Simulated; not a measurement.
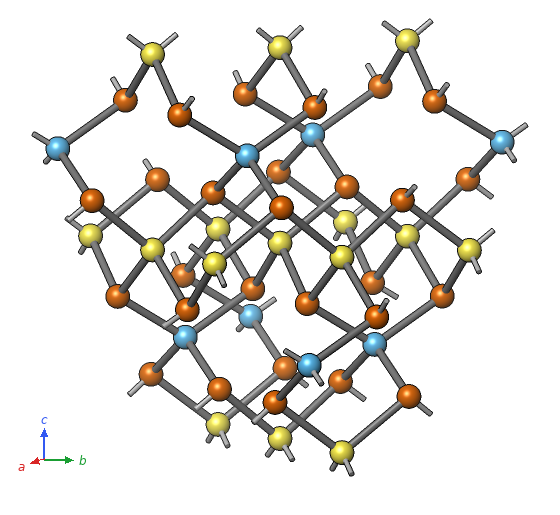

The picture shows a finite piece of the underlying net of a crystal structure, nodes on the atoms' positions. Nodes are coloured by topological kind. Short stubs are edges that leave the cut-out.

**Describe the net.**

A trinodal (3,4,4)-connected, three-periodic net.

**Give point symbol and coordination sequence of each kind of node.**

3-connected node: 6^3, sequence 3, 9, 15, 33; 4-connected node: 6^2.8^4, sequence 4, 8, 20, 28; 4-connected node: 6^4.8^2, sequence 4, 8, 20, 30.

Origin of the net. CdIn₂Se₄ (space group I-4, No. 82): the geometry relaxed with the program, DFT, r2SCAN, plane waves, PAW. Bonds are taken as Cd–Se below 3 Å and In–Se below 2.9 Å; no other contact counts. Simplification: prune 0- and 1-connected atoms, fold 2-connected ones into links. Se is a 3-connected node; In(2d) is a 4-connected node; Cd and In(2b) are 4-connected nodes, in the ratio 4:1:2.

Timing: the r2SCAN relaxation behind this (7 atoms in its input) took 2.7 min (wall time) on 2 threads of AMD EPYC 7R13 (Zen 3), with a peak memory of 1.4 GiB. The host was shared, and the program was a development build.
